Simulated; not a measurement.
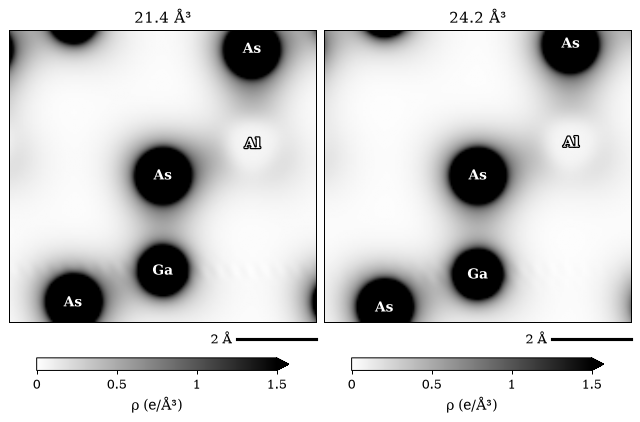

AlGaAs₂. The valence charge density (pseudo) of cells scaled evenly to different volumes (given per atom above each panel), on the (101̄) plane of each (indices in the axes of the cell below), at one length scale and on one colour scale.

A structure from a database of computed crystals, not necessarily the ambient phase.

Computed with Kohn-Sham DFT of a periodic cell, r2SCAN, built-in PAW.

Core electrons are frozen (PAW), and the valence fields are smoothed inside the atomic spheres.

The largest cell:

```
As Ga Al
1.0
     4.09000    0.00000    0.00000
    -2.04500    1.18068    6.67426
     2.04500   -3.54204    0.00000
As Ga Al
2 1 1
Cartesian
  2.0450 -1.1807 0.8289
  4.0900 -2.3614 4.1746
  2.0450 -1.1807 3.3345
  0.0000 0.0000 0.0048
```

| volume (Å³/atom) | Al–As contact in the plane (Å) | ρ at its midpoint (e/Å³) | pressure (GPa) | gap on the mesh (eV) | 
| --- | --- | --- | --- | --- |
| 21.44 | 2.403 | 0.526 | 5.3 | 1.65 | 
| 21.89 | 2.420 | ? | ? | ? | 
| 24.17 | 2.501 | 0.459 | −3.7 | 0.98 | 

What values belong in the row with question marks?

Answer. Over the known rows ln ρ falls by 1.39 per Å of Al–As distance (the line through the two), which gives 0.514 e/Å³ at 2.420 Å; the calculation gives 0.514 e/Å³. For the pressure, a straight line in volume between the neighbouring rows gives 3.8 GPa; the calculation gives 3.4, lower because pressure rises ever faster on compression. For the gap on the mesh, a straight line in volume between the neighbouring rows gives 1.54 eV; the calculation gives 1.59.

Timing: 3 timed runs behind this (r2SCAN single point; inputs of 4 atoms) needed 34 to 44 s of wall time each, on 2 threads of AMD EPYC 7R43 (Zen 3). Launch command: `dft run input.yaml --threads 2 --pin off --max-ram 5632MiB --backend cpu --events-out ev --progress --plain --runs-dir out`. The hosts were shared, and the program was a development build.
